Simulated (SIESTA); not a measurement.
# Energy of SiO₂ along an even scaling of the cell

System: SiO₂ (6 atoms in the cell).
Method: Kohn-Sham DFT of a periodic cell, PBEsol, PseudoDojo 0.4 standard, converted to PSML, no spin polarisation (SIESTA 5.4.2).

The 7 runs differ only in the geometry, by an even scaling of the cell at fixed fractional positions. The structure derives from a Materials Project entry.

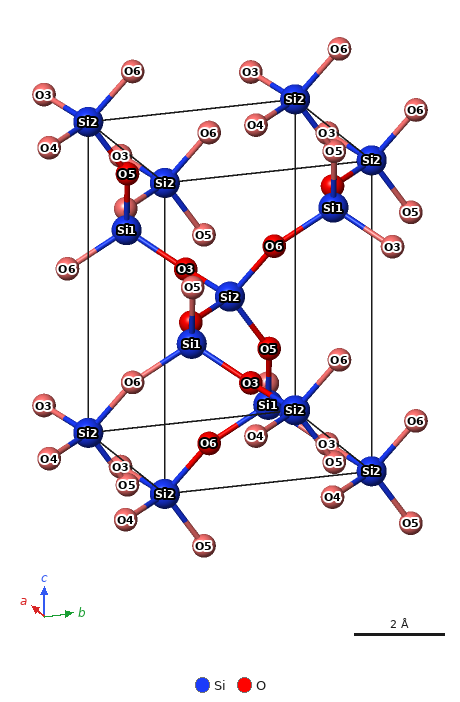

Figure 1. The structure of run 4 (ball-and-stick view of the cell 2 times as large as that of the calculation, set on its symmetry axes, seen at an oblique angle; neighbours outside the cell are drawn fainter; atoms are numbered from 1 in the order of the input). An atom can appear more than once, as a periodic image.

### Input of run 4
```
SystemName                      SiO2
SystemLabel                     SiO2
NumberOfSpecies                 2
NumberOfAtoms                   6
%block ChemicalSpeciesLabel
  1  14 Si
  2   8 O
%endblock ChemicalSpeciesLabel

LatticeConstant                 1.0 Ang
%block LatticeVectors
    -2.4772904627     2.4772904627     3.6556712422
     2.4772904627    -2.4772904627     3.6556712422
     2.4772904627     2.4772904627    -3.6556712422
%endblock LatticeVectors
AtomicCoordinatesFormat         Fractional
%block AtomicCoordinatesAndAtomicSpecies
     0.7500000000     0.2500000000     0.5000000000  1  Si
     0.0000000000     0.0000000000     0.0000000000  1  Si
     0.8750000000     0.0282138700     0.6532138700  2  O
     0.7782138700     0.1250000000     0.1532138700  2  O
     0.9717861300     0.6250000000     0.8467861300  2  O
     0.3750000000     0.2217861300     0.3467861300  2  O
%endblock AtomicCoordinatesAndAtomicSpecies

%block kgrid.MonkhorstPack
    6   0   0  0.0
    0   6   0  0.0
    0   0   6  0.0
%endblock kgrid.MonkhorstPack
XC.Functional                   GGA
XC.Authors                      PBEsol
PAO.BasisSize                   DZP
PAO.EnergyShift                 0.003 Ry
Mesh.Cutoff                     800 Ry
OccupationFunction              FD
ElectronicTemperature           0.05 eV
MaxSCFIterations                120
SCF.MustConverge                false
SCF.Mixer.Method                Pulay
SCF.Mixer.Weight                0.25
SCF.Mixer.History               8
SCF.DM.Tolerance                5.0e-05
SCF.H.Tolerance                 1.0e-03 eV
WriteForces                     true
Charge.Mulliken                 end
```

Command:
```bash
siesta SiO2.fdf > SiO2.out 2>&1
```

Lattice vectors (Å) and fractional positions of run 4:
```
  -2.477290    2.477290    3.655671
   2.477290   -2.477290    3.655671
   2.477290    2.477290   -3.655671
Si  0.750000  0.250000  0.500000
Si  0.000000  0.000000  0.000000
O   0.875000  0.028214  0.653214
O   0.778214  0.125000  0.153214
O   0.971786  0.625000  0.846786
O   0.375000  0.221786  0.346786
```

Run 2 differs from it as follows:
```diff
-    -2.4772904627     2.4772904627     3.6556712422
-     2.4772904627    -2.4772904627     3.6556712422
-     2.4772904627     2.4772904627    -3.6556712422
+    -2.4438094603     2.4438094603     3.6062642229
+     2.4438094603    -2.4438094603     3.6062642229
+     2.4438094603     2.4438094603    -3.6062642229
```

### Results, with one run withheld

| run | volume per atom (Å³) | free energy per atom, from the lowest run given (meV) | pressure (GPa) | gap on the mesh (eV) |
| --- | --- | --- | --- | --- |
| 1 | 14.059 | 59.84 | 15.83 | 7.00 |
| 2 | 14.358 | ? | ? | ? |
| 3 | 14.657 | 16.33 | 7.75 | 6.79 |
| 4 | 14.956 | 5.12 | 4.32 | 6.64 |
| 5 | 15.256 | 0.00 | 1.21 | 6.47 |
| 6 | 15.555 | 0.46 | −1.65 | 6.30 |
| 7 | 15.854 | 6.00 | −4.23 | 6.12 |

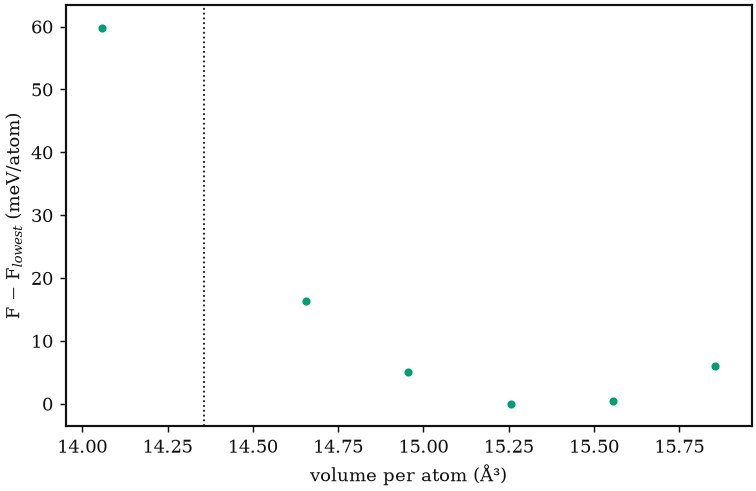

Figure 2. Free energy per atom of the runs given; the dotted line marks run 2.

What should run 2 give?

A cubic polynomial in V^(−2/3) (the Birch–Murnaghan form), fitted to the 6 runs given, misses them by at most 0.01 meV per atom. With x = V^(−2/3) − 0.16415 Å⁻², it reads F = 3.1591 + 2961.8 x + 6.0784e+05 x² + 47908 x³ (meV per atom). At run 2 it gives 34.35 meV per atom, and the run itself gives 34.32. The slope of the fit gives a pressure −dF/dV of 11.59 GPa there, and the run prints 11.59 GPa. The fit has its minimum at 15.377 Å³ per atom, where V d²F/dV² gives 147 GPa. Cell shape and fractional positions are held, so this is the stiffness under even scaling; the relaxed bulk modulus wasn't computed. The gap on the mesh goes, without turning, from 7.00 eV in run 1 to 6.12 eV in run 7; run 2 has 6.90 eV. These are gaps of this functional on this mesh, which can miss the band edges; they aren't the measured gap.

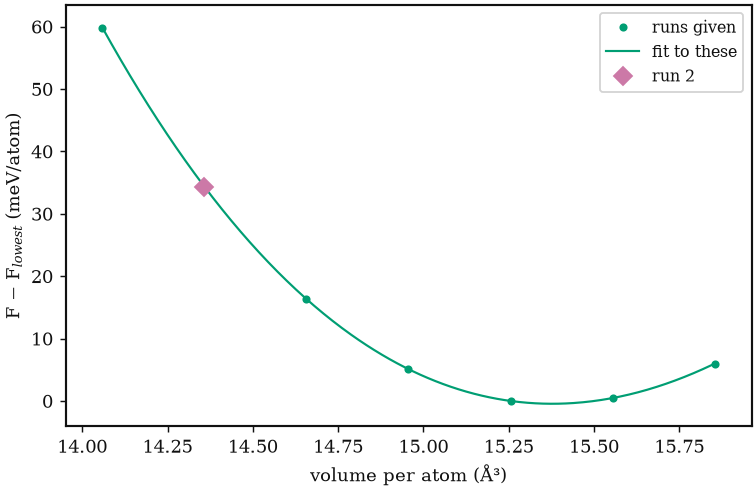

Figure 3. The fit and the withheld run.

### Some lines of the output (run 2)
```
[...]
outcell: Cell volume (Ang**3)        :     86.1494
stepf: Fermi-Dirac step function
siesta: Etot    =     -2023.569434
siesta: FreeEng =     -2023.569434
        iscf     Eharris(eV)        E_KS(eV)     FreeEng(eV)     dDmax    Ef(eV) dHmax(eV)
siesta: E_KS(eV) =            -2030.0694
siesta: E_KS - E_eggbox =     -2030.0694
siesta: Etot    =     -2030.069382
siesta: FreeEng =     -2030.069382
siesta:         Fermi =      -5.484918
siesta: Cell volume =         86.149392 Ang**3
    Orbital volume contribution        =           3.386990 eV
```

Notes: Points of doubt noted for this run: mulliken charges of long orbitals. With a small basis of atomic orbitals these values can differ much from converged plane-wave results.

Timing: 7 timed runs behind this (PBEsol single point; inputs of 6 atoms) needed 58 to 70 s of wall time each (median 66 s), on one thread of Arm Neoverse V1. Launch command of the longest: `siesta < SiO2.fdf > SiO2.out 2>&1`. The hosts were shared with other jobs, which can slow a run.
